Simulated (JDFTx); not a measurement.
**Geometry relaxation of C (part 2 of 2)**

C (P6₃/mmc, 4 atoms in the cell); Kohn-Sham DFT of a periodic cell, LDA, PseudoDojo-SR-LDA-0.4.1-standard, no spin polarisation (JDFTx 1.7.0 (patched build)); cutoff 1115.67 eV, 12×12×7 k-mesh, fermi-dirac of 0.05 eV. The structure derives from an entry of the Crystallography Open Database.

Geometry of the input (Å; fractional positions):
```
2.5221  0.0000  0.0000
-1.2611  2.1842  0.0000
0.0000  0.0000  4.1186
C  0.6667  0.3333  0.9375
C  0.3333  0.6667  0.4375
C  0.6667  0.3333  0.5625
C  0.3333  0.6667  0.0625
```

**Output, continued**
```
-------- Electronic minimization -----------
Will mix electronic density at each iteration.
	FillingsUpdate:  mu: +0.566150433  nElectrons: 16.000000
	FillingsUpdate:  mu: +0.574238221  nElectrons: 16.000000
SCF: Cycle:  0   F: -23.021904506960315   dF: -2.856e-04   |Residual|: 4.814e-03   |deigs|: 1.399e-04
	FillingsUpdate:  mu: +0.574061942  nElectrons: 16.000000
SCF: Cycle:  1   F: -23.021911810961988   dF: -7.304e-06   |Residual|: 2.323e-03   |deigs|: 2.680e-04
	FillingsUpdate:  mu: +0.573906906  nElectrons: 16.000000
SCF: Cycle:  2   F: -23.021914123876929   dF: -2.313e-06   |Residual|: 2.346e-04   |deigs|: 2.384e-04
	FillingsUpdate:  mu: +0.573917578  nElectrons: 16.000000
SCF: Cycle:  3   F: -23.021914429869081   dF: -3.060e-07   |Residual|: 1.266e-04   |deigs|: 3.768e-05
	FillingsUpdate:  mu: +0.573918079  nElectrons: 16.000000
SCF: Cycle:  4   F: -23.021914567753232   dF: -1.379e-07   |Residual|: 2.645e-05   |deigs|: 9.306e-05
	FillingsUpdate:  mu: +0.573917313  nElectrons: 16.000000
SCF: Cycle:  5   F: -23.021914601880784   dF: -3.413e-08   |Residual|: 1.951e-05   |deigs|: 5.621e-05
	FillingsUpdate:  mu: +0.573918524  nElectrons: 16.000000
SCF: Cycle:  6   F: -23.021914619288047   dF: -1.741e-08   |Residual|: 1.533e-05   |deigs|: 7.847e-05
	FillingsUpdate:  mu: +0.573917795  nElectrons: 16.000000
SCF: Cycle:  7   F: -23.021914623362033   dF: -4.074e-09   |Residual|: 1.051e-05   |deigs|: 5.685e-05
	FillingsUpdate:  mu: +0.573917217  nElectrons: 16.000000
SCF: Cycle:  8   F: -23.021914625188156   dF: -1.826e-09   |Residual|: 3.137e-05   |deigs|: 1.116e-04
	FillingsUpdate:  mu: +0.573917935  nElectrons: 16.000000
SCF: Cycle:  9   F: -23.021914625615779   dF: -4.276e-10   |Residual|: 1.126e-05   |deigs|: 6.557e-05
	FillingsUpdate:  mu: +0.573918137  nElectrons: 16.000000
SCF: Cycle: 10   F: -23.021914625794295   dF: -1.785e-10   |Residual|: 7.193e-06   |deigs|: 9.111e-05
SCF: Converged (|Delta E|<1.000000e-09 for 2 iters).

Setting wave functions to eigenvectors of Hamiltonian
# Lattice vectors:
R =
[      4.70054     -2.35027            0  ]
[            0      4.07079            0  ]
[            0            0       7.8251  ]
unit cell volume = 149.733

# Strain tensor in Cartesian coordinates:
[   -0.0137511            0            0  ]
[            0   -0.0137511            0  ]
[            0            0   0.00540649  ]

# Stress tensor in Cartesian coordinates [Eh/a0^3]:
[  5.63327e-06            0            0  ]
[            0  5.63327e-06            0  ]
[            0            0 -9.72089e-06  ]

# Ionic positions in lattice coordinates:
ion C   0.666666666666667   0.333333333333333   0.937164939202800 1
ion C   0.333333333333333   0.666666666666667   0.437164939202800 1
ion C   0.666666666666667   0.333333333333333   0.562835060797200 1
ion C   0.333333333333333   0.666666666666667   0.062835060797200 1

# Forces in Cartesian coordinates:
force C  -0.000000000000000  -0.000000000000000  -0.000050222975455 1
force C  -0.000000000000000   0.000000000000000  -0.000050222975455 1
force C   0.000000000000000   0.000000000000000   0.000050222975455 1
force C   0.000000000000000   0.000000000000000   0.000050222975455 1

# Energy components:
   Eewald =      -25.7308779480816376
       EH =        1.9235030623429932
     Eloc =       -7.4801025510301935
      Enl =       -1.3293812841299542
      Exc =       -8.7056307881855872
 Exc_core =        1.1037003225584008
       KE =       17.1968745607316791
-------------------------------------
     Etot =      -23.0219146257942953
       TS =        0.0000000000000012
-------------------------------------
        F =      -23.0219146257942953

LatticeMinimize: Iter:   2  F: -23.021914625794295  |grad|_K:  3.658e-04  alpha:  1.000e+00  linmin: -8.066e-01

#--- Lowdin population analysis ---
# oxidation-state C +0.014 +0.014 +0.014 +0.014

-------- Electronic minimization -----------
Will mix electronic density at each iteration.
	FillingsUpdate:  mu: +0.573918137  nElectrons: 16.000000
	FillingsUpdate:  mu: +0.573802014  nElectrons: 16.000000
SCF: Cycle:  0   F: -23.021914840740390   dF: -6.927e-08   |Residual|: 3.119e-05   |deigs|: 8.195e-05
	FillingsUpdate:  mu: +0.573801051  nElectrons: 16.000000
SCF: Cycle:  1   F: -23.021914864105632   dF: -2.337e-08   |Residual|: 3.120e-05   |deigs|: 5.105e-05
	FillingsUpdate:  mu: +0.573800636  nElectrons: 16.000000
SCF: Cycle:  2   F: -23.021914866791622   dF: -2.686e-09   |Residual|: 2.179e-05   |deigs|: 4.151e-05
	FillingsUpdate:  mu: +0.573799880  nElectrons: 16.000000
SCF: Cycle:  3   F: -23.021914867510255   dF: -7.186e-10   |Residual|: 4.599e-06   |deigs|: 4.227e-05
	FillingsUpdate:  mu: +0.573799843  nElectrons: 16.000000
SCF: Cycle:  4   F: -23.021914867739962   dF: -2.297e-10   |Residual|: 2.705e-06   |deigs|: 4.308e-05
SCF: Converged (|Delta E|<1.000000e-09 for 2 iters).

Setting wave functions to eigenvectors of Hamiltonian
# Lattice vectors:
R =
[      4.70004     -2.35002            0  ]
[            0      4.07035            0  ]
[            0            0      7.82672  ]
unit cell volume = 149.732

# Strain tensor in Cartesian coordinates:
[   -0.0138561            0            0  ]
[            0   -0.0138561            0  ]
[            0            0   0.00561464  ]

# Stress tensor in Cartesian coordinates [Eh/a0^3]:
[  1.04467e-06            0            0  ]
[            0  1.04467e-06            0  ]
[            0            0 -2.72176e-07  ]

# Ionic positions in lattice coordinates:
ion C   0.666666666666667   0.333333333333333   0.937138645649317 1
ion C   0.333333333333333   0.666666666666667   0.437138645649317 1
ion C   0.666666666666667   0.333333333333333   0.562861354350683 1
ion C   0.333333333333333   0.666666666666667   0.062861354350683 1

# Forces in Cartesian coordinates:
force C   0.000000000000000   0.000000000000000   0.000099513007201 1
force C   0.000000000000000   0.000000000000000   0.000099513007201 1
force C  -0.000000000000000  -0.000000000000000  -0.000099513007201 1
force C  -0.000000000000000  -0.000000000000000  -0.000099513007201 1

# Energy components:
   Eewald =      -25.7310233791335001
       EH =        1.9234018309234016
     Eloc =       -7.4798349533545316
      Enl =       -1.3293909000365991
      Exc =       -8.7056240590568308
 Exc_core =        1.1037003227023898
       KE =       17.1968562702157080
-------------------------------------
     Etot =      -23.0219148677399623
       TS =        0.0000000000000012
-------------------------------------
        F =      -23.0219148677399623

LatticeMinimize: Iter:   3  F: -23.021914867739962  |grad|_K:  2.034e-04  alpha:  1.000e+00  linmin:  2.757e-01

#--- Lowdin population analysis ---
# oxidation-state C +0.014 +0.014 +0.014 +0.014

-------- Electronic minimization -----------
Will mix electronic density at each iteration.
	FillingsUpdate:  mu: +0.573799843  nElectrons: 16.000000
	FillingsUpdate:  mu: +0.573920818  nElectrons: 16.000000
SCF: Cycle:  0   F: -23.021914854587976   dF: -7.803e-08   |Residual|: 7.869e-05   |deigs|: 4.759e-05
	FillingsUpdate:  mu: +0.573917903  nElectrons: 16.000000
SCF: Cycle:  1   F: -23.021914870363577   dF: -1.578e-08   |Residual|: 5.564e-05   |deigs|: 4.286e-05
	FillingsUpdate:  mu: +0.573912996  nElectrons: 16.000000
SCF: Cycle:  2   F: -23.021914872833513   dF: -2.470e-09   |Residual|: 2.140e-05   |deigs|: 3.744e-05
	FillingsUpdate:  mu: +0.573914139  nElectrons: 16.000000
SCF: Cycle:  3   F: -23.021914873408345   dF: -5.748e-10   |Residual|: 6.788e-06   |deigs|: 4.144e-05
	FillingsUpdate:  mu: +0.573914781  nElectrons: 16.000000
SCF: Cycle:  4   F: -23.021914873540936   dF: -1.326e-10   |Residual|: 3.230e-06   |deigs|: 4.444e-05
SCF: Converged (|Delta E|<1.000000e-09 for 2 iters).

Setting wave functions to eigenvectors of Hamiltonian
# Lattice vectors:
R =
[      4.69985     -2.34992            0  ]
[            0      4.07019            0  ]
[            0            0      7.82708  ]
unit cell volume = 149.726

# Strain tensor in Cartesian coordinates:
[   -0.0138961            0            0  ]
[            0   -0.0138961            0  ]
[            0            0   0.00566081  ]

# Stress tensor in Cartesian coordinates [Eh/a0^3]:
[ -1.05815e-06            0            0  ]
[            0 -1.05815e-06            0  ]
[            0            0  1.92903e-06  ]

# Ionic positions in lattice coordinates:
ion C   0.666666666666667   0.333333333333333   0.937165140717348 1
ion C   0.333333333333333   0.666666666666667   0.437165140717348 1
ion C   0.666666666666667   0.333333333333333   0.562834859282652 1
ion C   0.333333333333333   0.666666666666667   0.062834859282652 1

# Forces in Cartesian coordinates:
force C   0.000000000000000   0.000000000000000  -0.000064303200136 1
force C  -0.000000000000000   0.000000000000000  -0.000064303200136 1
force C  -0.000000000000000   0.000000000000000   0.000064303200136 1
force C   0.000000000000000  -0.000000000000000   0.000064303200136 1

# Energy components:
   Eewald =      -25.7312438931773997
       EH =        1.9234108129772087
     Eloc =       -7.4797701258646558
      Enl =       -1.3294376513671604
      Exc =       -8.7056958462727145
 Exc_core =        1.1037003230122822
       KE =       17.1971215071515005
-------------------------------------
     Etot =      -23.0219148735409362
       TS =        0.0000000000000012
-------------------------------------
        F =      -23.0219148735409362

LatticeMinimize: Iter:   4  F: -23.021914873540936  |grad|_K:  1.456e-04  alpha:  1.000e+00  linmin:  4.867e-01
LatticeMinimize: Converged (|Delta F|<1.000000e-06 for 2 iters).

#--- Lowdin population analysis ---
# oxidation-state C +0.014 +0.014 +0.014 +0.014

Dumping 'run.eigStats' ...
	eMin: -0.299011 at state 0 ( [ +0.000000 +0.000000 +0.000000 ] spin 0 )
	HOMO: +0.508409 at state 0 ( [ +0.000000 +0.000000 +0.000000 ] spin 0 )
	mu  : +0.573915
	LUMO: +0.621380 at state 72 ( [ +0.333333 +0.333333 +0.000000 ] spin 0 )
	eMax: +1.061362 at state 16 ( [ +0.000000 +0.333333 +0.000000 ] spin 0 )
	HOMO-LUMO gap: +0.112972
	Optical gap  : +0.183166 at state 0 ( [ +0.000000 +0.000000 +0.000000 ] spin 0 )
Done!
```

**Trajectory as extended XYZ (Å, eV, eV/Å), 5 frames, from step=0 to step=4**
```
4
Lattice="2.5221 0.0000 0.0000 -1.2611 2.1842 0.0000 0.0000 0.0000 4.1186" Properties=species:S:1:pos:R:3:forces:R:3 step=0 energy=-626.41913
C     1.2611    0.7281    3.8612    0.0000   0.0000  -0.0410
C     0.0000    1.4561    1.8019    0.0000   0.0000  -0.0410
C     1.2611    0.7281    2.3167    0.0000   0.0000   0.0410
C     0.0000    1.4561    0.2574    0.0000   0.0000   0.0410
4
Lattice="2.5138 0.0000 0.0000 -1.2569 2.1770 0.0000 0.0000 0.0000 4.1239" Properties=species:S:1:pos:R:3:forces:R:3 step=1 energy=-626.43531
C     1.2569    0.7257    3.8658    0.0000   0.0000  -0.0238
C     0.0000    1.4513    1.8038    0.0000   0.0000  -0.0238
C     1.2569    0.7257    2.3201    0.0000   0.0000   0.0238
C     0.0000    1.4513    0.2582    0.0000   0.0000   0.0238
4
Lattice="2.4874 0.0000 0.0000 -1.2437 2.1542 0.0000 0.0000 0.0000 4.1409" Properties=species:S:1:pos:R:3:forces:R:3 step=2 energy=-626.45821
C     1.2437    0.7181    3.8807    0.0000   0.0000  -0.0026
C     0.0000    1.4361    1.8102    0.0000   0.0000  -0.0026
C     1.2437    0.7181    2.3306    0.0000   0.0000   0.0026
C     0.0000    1.4361    0.2602    0.0000   0.0000   0.0026
4
Lattice="2.4872 0.0000 0.0000 -1.2436 2.1539 0.0000 0.0000 0.0000 4.1417" Properties=species:S:1:pos:R:3:forces:R:3 step=3 energy=-626.45822
C     1.2436    0.7180    3.8814    0.0000   0.0000   0.0051
C     0.0000    1.4360    1.8105    0.0000   0.0000   0.0051
C     1.2436    0.7180    2.3312    0.0000   0.0000  -0.0051
C     0.0000    1.4360    0.2604    0.0000   0.0000  -0.0051
4
Lattice="2.4871 0.0000 0.0000 -1.2435 2.1539 0.0000 0.0000 0.0000 4.1419" Properties=species:S:1:pos:R:3:forces:R:3 step=4 energy=-626.45822
C     1.2435    0.7180    3.8817    0.0000   0.0000  -0.0033
C     0.0000    1.4359    1.8107    0.0000   0.0000  -0.0033
C     1.2435    0.7180    2.3312    0.0000   0.0000   0.0033
C     0.0000    1.4359    0.2603    0.0000   0.0000   0.0033
```

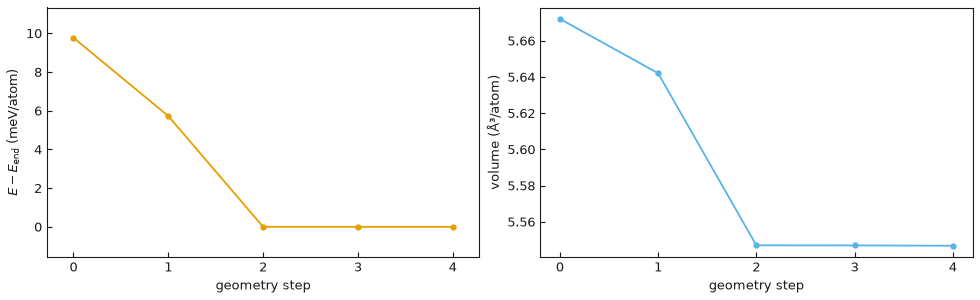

**Figure 1.** Progress of the relaxation, step by step (steps are counted from 0).

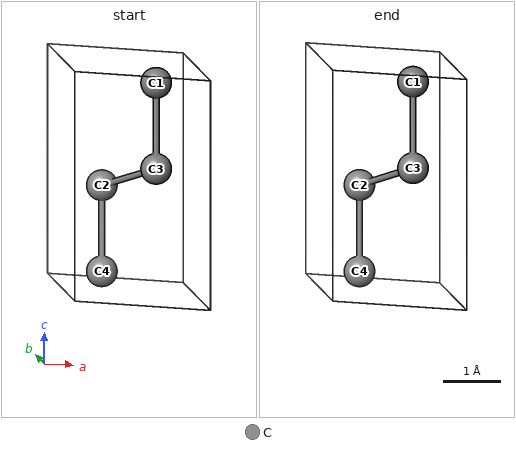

**Figure 2.** Before (left) and after (right) the relaxation, at one scale (ball-and-stick view of the cell of the calculation, seen slightly off an axis). The atoms keep their places relative to the cell (all moves are under 0.005 Å). Cell: a = b 2.522 → 2.487 Å (−1.4 %), c 4.119 → 4.142 Å (+0.6 %). Volume −2.2 %. Among the contacts that change: C1–C4 1.544 → 1.527 Å, C1–C3 1.544 → 1.550 Å. The space group stays P6_3/mmc (No. 194). The energy falls by 9.8 meV per atom in 4 geometry steps. The largest force component goes from 0.041 to 0.0033 eV/Å. (Atoms are counted from 1 in the order of the input.)

**Summary**

| quantity | value |
| --- | --- |
| outcome | converged |
| space group (tolerance 0.01 Å) | P6₃/mmc (194) |
| electrons treated | 16 |
| free energy | −626.4582 eV |
| gap on the k-point mesh | 3.07 eV |
| pressure | 0.00 GPa |
| final volume | 22.19 Å³ |
| largest force (length of the vector) at the end | 0.003 eV/Å |
| final cell | a = 2.487 Å, b = 2.487 Å, c = 4.142 Å, α = 90.00°, β = 90.00°, γ = 120.00° |

Hardware used: one thread of Arm Neoverse V1. The host was shared with other jobs.
